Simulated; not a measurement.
Read the following structure.

```
Ge
1.0
     3.32934    0.00000    0.00000
    -1.66467    2.90265    0.00000
     0.00000    0.00000    5.28871
Ge
2
Direct
  0.33311 0.66689 0.75000
  0.66621 0.33311 0.25000
```

### What does this file describe?

The element is germanium. Strictly the space group is Cmcm (No. 63, within 0.01 Å). It is a distorted form of a primitive hexagonal structure, space group P6_3/mmc (No. 194) within 0.25 Å: hexagonal close-packed (Mg type). The cell holds two atoms. Ge is coordinated by twelve Ge in an anticuboctahedral arrangement at 3.27 to 3.35 Å. The bonds build a three-dimensional framework.

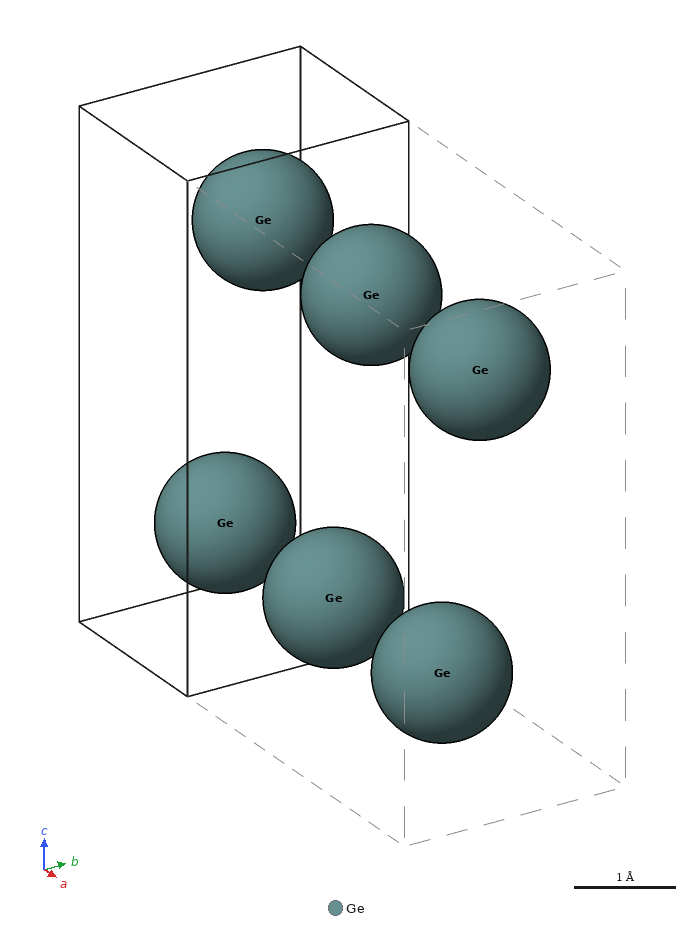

View slightly off an axis, drawn as a spheres-only model. Shown are 3×1×1 repeats of the unit cell, one of them outlined in solid lines. Colours: germanium teal.

Provenance: a structure listed in the Materials Project. Earlier steps of the study may have refined or changed the cell and positions. It was set up as input for a calculation with the program.

Run time: the RPBE single point behind this (2 atoms in its input) lasted 0.04 s of wall time on one thread (processor not recorded). Command: `dft run input.yaml --threads 1 --pin off --max-ram 1331MiB --backend cpu --events-out ev --progress --plain --runs-dir out`. The program was a development build.
